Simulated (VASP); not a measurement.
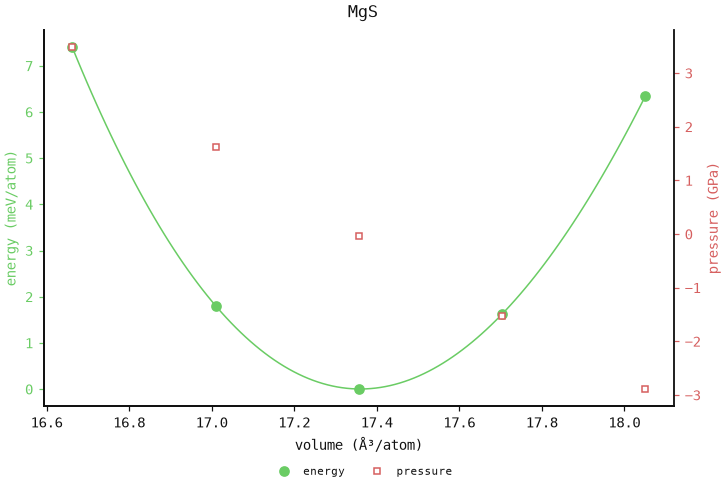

**Figure.** Energy and pressure against volume for MgS, space group Fm-3m (No. 225).

A third-order Birch–Murnaghan fit gives V0 = 17.36 Å³/atom, B0 = 78.9 GPa and B′ = 4.0. The energy is 7.40 meV/atom at volume 16.66 Å³/atom and 6.35 meV/atom at 18.05 Å³/atom; the lowest computed point is at volume 17.36 Å³/atom (0.00 meV/atom), and no other minimum shows. The pressure falls from 3.48 GPa at volume 16.66 Å³/atom to −2.89 GPa at 18.05 Å³/atom, and changes sign near 17.35 Å³/atom.

How it was computed, with VASP 6.6.1: plane-wave DFT, no spin polarisation; energies at scaled volumes of the given cell, shape and fractions fixed, counted from the fit's minimum, third-order Birch-Murnaghan fit. Level: PBEsol.

| setting | value |
| --- | --- |
| k mesh | 8×8×8 |
| occupations | Gaussian |
| smearing width | 0.02 eV |
| potentials | VASP PAW PBE potentials, recommended |
| wave cutoff | 520 eV |

Starting cell:
```cif
data_structure
_symmetry_space_group_name_H-M 'P 1'
_symmetry_Int_Tables_number 1
_cell_length_a 3.6616
_cell_length_b 3.6616
_cell_length_c 3.6616
_cell_angle_alpha 60.000
_cell_angle_beta 60.000
_cell_angle_gamma 60.000
_cell_volume 34.71
loop_
_atom_site_label
_atom_site_type_symbol
_atom_site_fract_x
_atom_site_fract_y
_atom_site_fract_z
_atom_site_occupancy
S1 S 0.50000 0.50000 0.50000 1
Mg1 Mg 0.00000 0.00000 0.00000 1
```

Run times: 6 timed runs behind this (PBEsol equation of state; inputs of 2 atoms) took 7.3 to 39 s of wall time each (median 7.9 s), on one MPI rank of AMD EPYC 7R13 (Zen 3). Launch command: `mpirun -np 1 vasp_std > vasp.out`. The hosts were shared with other jobs, which can slow a run.
